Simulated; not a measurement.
Rb: several calculations on one system

**1. Relaxation**

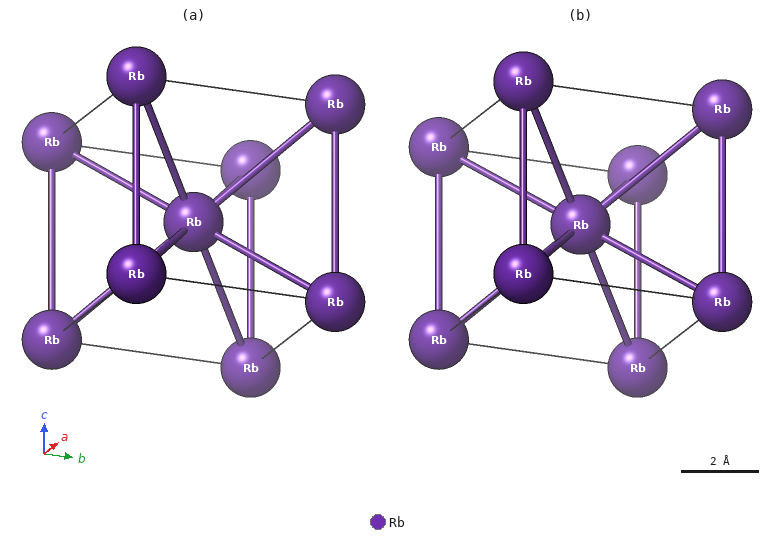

The structure of a crystal of Rb (set up in I4/mmm) before (left) and after (right) a relaxation, at one scale.

Style: ball-and-stick. Shown: the cell of the calculation, from a free direction.

Case: biaxial strain in the a-b plane of +2.0 %; c and atoms relaxed.

These are results of DFT PBEsol, scalar-relativistic, plane waves, PAW, not measurements. Settings: plane-wave cutoff 420 eV; k-point mesh 10 × 10 × 10; occupations gaussian; smearing width 0.1 eV; no spin polarisation; cell relaxed at fixed a, b, gamma; force threshold 0.008 eV/Å; at most 40 steps.

### Describe what moved and what it gained.

Over 3 accepted moves (4 points after the start) the energy falls by 0.7 meV per atom. All forces vanish by symmetry, so only the cell relaxes. The pressure goes from −0.08 to −0.01 GPa. At 1 point the geometry stayed and the basis and grid were re-selected for the new cell (energy shift of less than 0.05 meV per atom at most each time). No atom moves by more than 0.005 Å relative to the cell. The volume changes by −2.5 %, with a = b unchanged at 5.683 Å, c 5.505 → 5.365 Å (−2.5 %). Some distances before and after: Rb–Rb 5.505 → 5.365 Å, Rb–Rb 4.871 → 4.832 Å. The space group stays I4/mmm (No. 139). Cost: 2.2 min on 1 thread of Arm Neoverse N1 (shared host), peak memory 0.55 GiB.

**2. Relaxation**

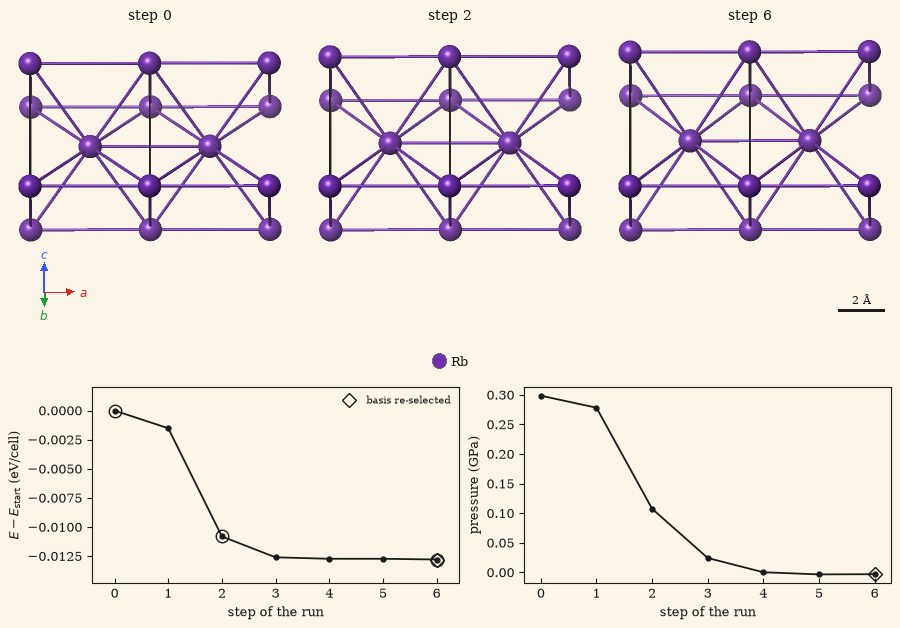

Frames of a relaxation of a crystal of Rb (set up in I4/mmm), marked on the history of the run. The picture is a ball-and-stick view of the cell of the calculation, repeated 2 × 1 × 1 with one cell outlined, seen from a free direction.

Case: biaxial strain in the a-b plane of -6.0 %; c and atoms relaxed.

All numbers below come from DFT PBEsol, scalar-relativistic, plane waves, PAW.

Input
```yaml
crystal:
  lattice:
    - [5.2375372358, 0.0, 0.0]
    - [0.0, 5.2375372358, 0.0]
    - [0.0, 0.0, 5.7724346556]
  atoms:
    - { symbol: Rb, position: [0.0, 0.0, 0.0] }
    - { symbol: Rb, position: [0.5, 0.5, 0.5] }
basis:
  ecutwfc: 420
kpoints:
  mp_grid: { grid: [10, 10, 10] }
hamiltonian:
  xc: pbesol
scf:
  occupations: { method: gaussian, width: 0.1 }
output:
  forces: true
  stress: true
  eigenvalues: true
relax:
  adjacent_minimum: "off"
  f_tol: 0.008
  max_steps: 40
  cell: { stress_tol: 0.015, fix: [a, b, gamma] }
```

Run as
```bash
dft run input.yaml --threads 1 --pin off --max-ram 2560MiB --backend cpu --events-out ev --progress --plain --runs-dir out
```

> What happens along the run?

Over 5 accepted moves (6 points after the start) the energy falls by 12.8 meV per cell of the calculation. All forces vanish by symmetry, so only the cell relaxes. The pressure goes from 0.30 to 0.00 GPa. At 1 point the geometry stayed and the basis and grid were re-selected for the new cell (energy shift of 0.1 meV per cell of the calculation at most each time). No atom moves by more than 0.005 Å relative to the cell. Cell: a = b unchanged at 5.238 Å, c 5.772 → 6.306 Å (+9.2 %). Volume +9.2 %. Among the contacts that change: Rb1–Rb2 4.695 → 4.864 Å. The space group stays I4/mmm (No. 139). The run took 2.8 min on 1 thread of Arm Neoverse N1, on a shared host, peak memory 0.54 GiB. Energy changes below include the shifts from bases selected anew. From step 0 to 2: volume +5.4 %, energy −10.8 meV per cell of the calculation. From step 2 to 6: volume +3.7 %, energy −2.0 meV per cell of the calculation.

```json
{"step": "0", "E − E(0), meV/atom": "0.00", "pressure, GPa": "0.30", "volume, Å³/atom": "79.174", "note": ""}
{"step": "1", "E − E(0), meV/atom": "-0.76", "pressure, GPa": "0.28", "volume, Å³/atom": "79.580", "note": ""}
{"step": "2", "E − E(0), meV/atom": "-5.40", "pressure, GPa": "0.11", "volume, Å³/atom": "83.439", "note": ""}
{"step": "3", "E − E(0), meV/atom": "-6.30", "pressure, GPa": "0.02", "volume, Å³/atom": "85.681", "note": ""}
{"step": "4", "E − E(0), meV/atom": "-6.36", "pressure, GPa": "0.00", "volume, Å³/atom": "86.388", "note": ""}
{"step": "5", "E − E(0), meV/atom": "-6.36", "pressure, GPa": "0.00", "volume, Å³/atom": "86.497", "note": ""}
{"step": "6", "E − E(0), meV/atom": "-6.39", "pressure, GPa": "0.00", "volume, Å³/atom": "86.497", "note": "same geometry, new basis"}
```

**3. A change**

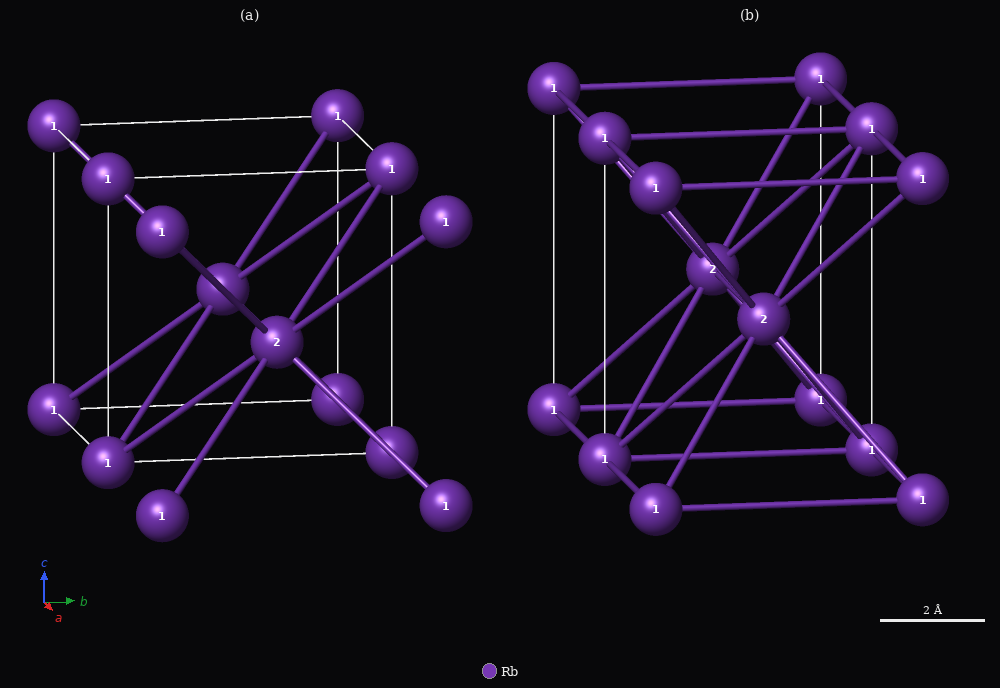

Left: a crystal of Rb (set up in Im-3m). Right: the same structure after one change, at the same scale. The picture is a ball-and-stick view of the cell of the calculation, repeated 2 × 1 × 1 with one cell outlined, seen slightly off an axis.

The calculation used DFT PBEsol, scalar-relativistic, plane waves, PAW. Settings: plane-wave cutoff 420 eV; k-point mesh 10 × 10 × 10; occupations gaussian; smearing width 0.1 eV; no spin polarisation.

> What distinguishes the right structure from the left one?

Biaxial strain in the a–b plane, −6.0 %, is applied. The c axis and the atoms are relaxed.

> And its effect?

The energy changes by less than 1 meV per atom. The drawn cell changes at constant volume: a = b 5.572 → 5.238 Å (−6.0 %), c 5.572 → 6.306 Å (+13.2 %). No atom moves by more than 0.005 Å relative to the cell. Among the bonded contacts that change: Rb–Rb 5.572 → 5.238 Å, Rb–Rb 4.825 → 4.864 Å. The space group (tolerance 0.01 Å) goes from Im-3m (No. 229) to I4/mmm (No. 139).
